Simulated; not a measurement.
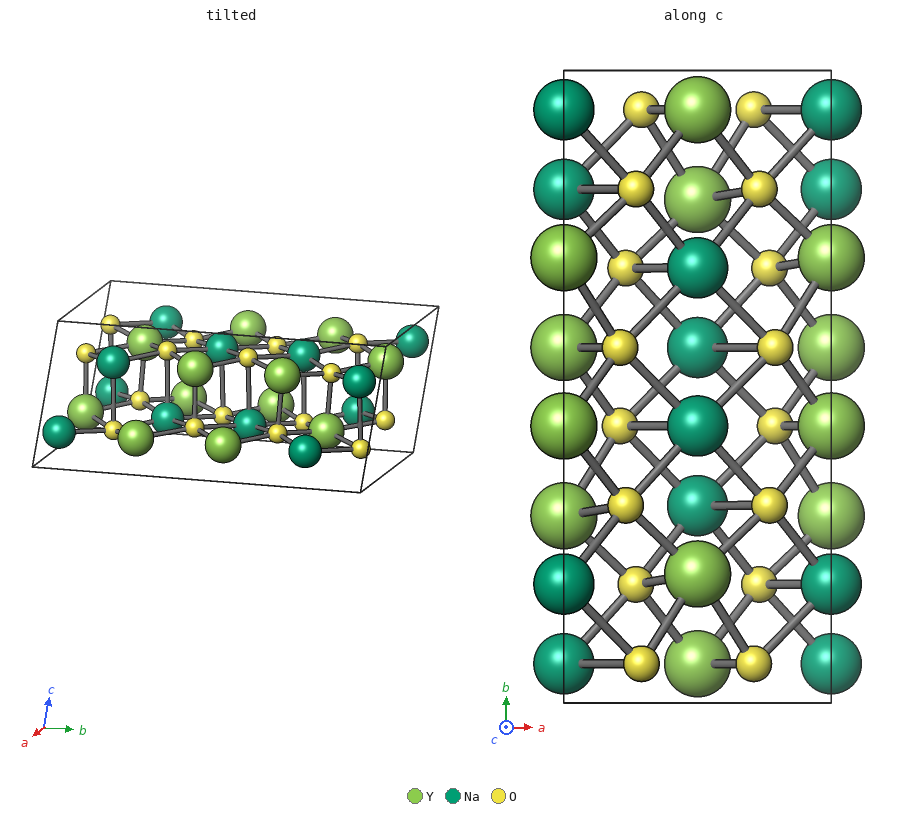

Structure drawing (ball-and-stick), viewed slightly off an axis and along the c axis. Thin lines show the conventional unit cell, with boundary atoms drawn in all their periodic places. Cell: a = 6.72 Å, b = 13.39 Å, c = 6.03 Å, α = 90.00°, β = 122.69°, γ = 90.00°.

The picture shows a structure as deposited in the Crystallography Open Database, scaled to 104.8 % of the listed volume; the geometry isn't optimised. It went into a calculation with the program.

### Describe the crystal.

Its composition is NaYO2. Space group: C2/c (No. 15). Lattice: base-centred monoclinic. One cell contains 8 Na, 8 Y, 16 O, 32 atoms in all. Each Y has six O in a distorted octahedral arrangement at about 2.2 to 2.5 Å. Na is surrounded by six O in a distorted octahedral arrangement at about 2.4 to 2.7 Å. The coordination shell of O holds three Y and three Na in a distorted octahedral arrangement (about 2.2 to 2.5 Å to Y, 2.4 to 2.7 Å to Na). The bonds build a three-dimensional framework.

Run with DFT, PAW plane waves, PBE and these settings: plane waves up to 420 eV, k-points about 0.25 Å⁻¹ apart, Fermi-Dirac smearing of 0.1 eV, no spin polarisation.

### What is the electronic character?

An insulator at this level, with a gap of 3.94 eV on the k-mesh.

### Predict the Bader charges.

Na +0.84 e; Y +2.08 to +2.11 e; O -1.47 e.

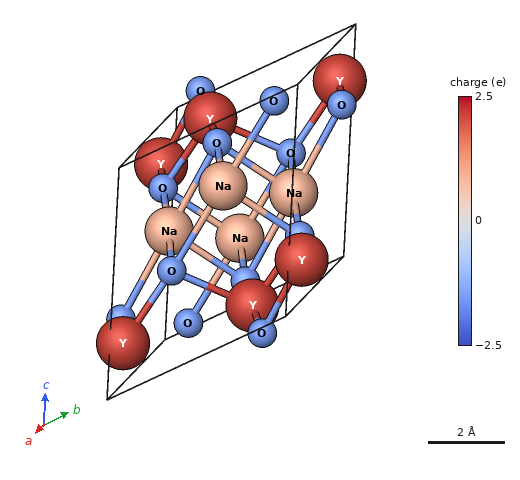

The atoms coloured by those charges. The run's cell of 16 atoms is drawn, so axes and origin can differ from the first picture.

### Is this the optimised geometry for these settings?

No. The largest force is 1.82 eV/Å, on Y. The pressure is -2.9 GPa, so the cell would contract.

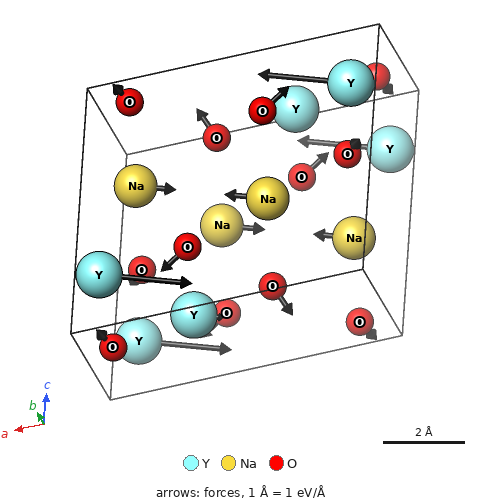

The forces as arrows. The run's cell of 16 atoms is drawn, so axes and origin can differ from the first picture.

Run time: the run behind this (16 atoms in its input) took 5.6 min of wall time on one thread (processor not recorded). The program was a development build.
